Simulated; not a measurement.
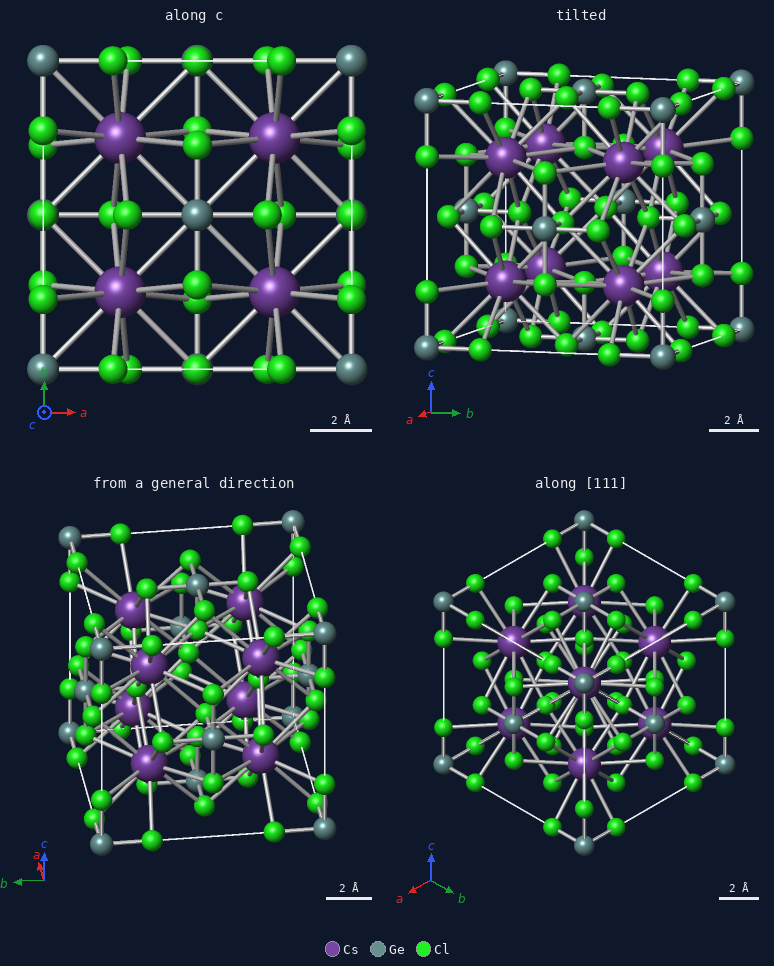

An orthographic ball-and-stick view of the structure, along the c axis, slightly off an axis, from a general direction and along [111]. Atoms at the boundary of the conventional unit cell (the box) are drawn once for each face, edge or corner they touch.

The composition is Cs$_{2}$GeCl$_{6}$.

### What is the coordination of Cl?

Four Cs and one Ge in a distorted square pyramidal arrangement (about 3.6 Å to Cs, 2.3 Å to Ge).

### What kind of network do the bonds form?

With all bonds counted the structure is a three-dimensional framework. Leaving out the bonds to Cs, what remains is separate GeCl6 groups.

Its origin is a structure as deposited in the Crystallography Open Database. Earlier steps of the study may have refined or changed the cell and positions. The program was used for an electronic-structure calculation on it.

The PBEsol single point behind this (9 atoms in its input) needed 4.2 s (wall time) on 2 threads of Intel Xeon 6975P-C (Granite Rapids), with a peak memory of 0.66 GiB. The host was shared with other jobs. The program was a development build.
